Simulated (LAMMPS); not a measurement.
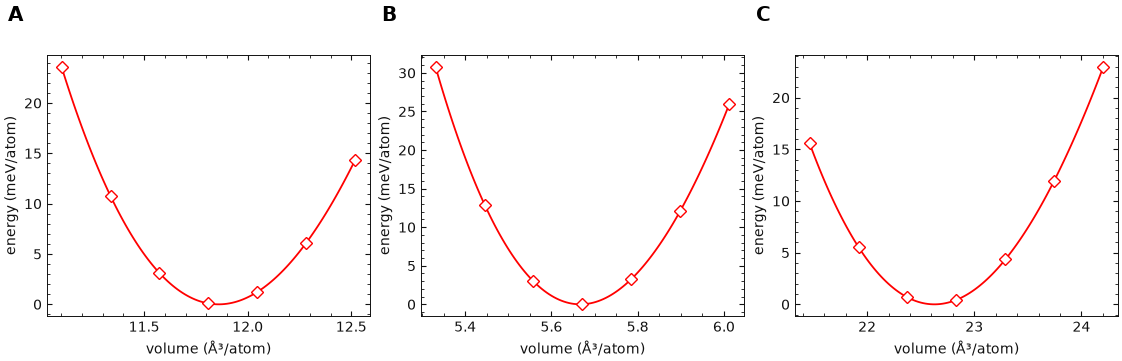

Each panel shows the energy against volume for one of these solids: C, Fd-3m (No. 227); Cu, Fm-3m (No. 225); Ge, P6_3/mmc (No. 194).

Calculation (LAMMPS 22 Jul 2025 update 4): interatomic potential or force field; energies at scaled volumes of the given cell, shape and fractions fixed unless a setting frees them, counted from the fit's minimum, third-order Birch-Murnaghan fit.

### Which panel belongs to which solid?

A is Cu (energy from 0.09 meV/atom to 23.55 meV/atom, V0 11.86 Å³/atom, B0 138 GPa); B is C (energy from 0.00 meV/atom to 30.75 meV/atom, V0 5.667 Å³/atom, B0 442 GPa); C is Ge (energy from 0.43 meV/atom to 22.96 meV/atom, V0 22.63 Å³/atom, B0 75.7 GPa).

For Ge, limits of the calculation: the atomic fractions, and in a volume scan the shape, are frozen while scaling, which makes layered, chain and framework solids too stiff.

Time and hardware: 3 timed runs behind this needed 0.09 to 0.15 s of wall time each, on one thread of Arm Neoverse V1. Launch command: `lmp -in in.lammps -log none -nocite`. The hosts were shared with other jobs.
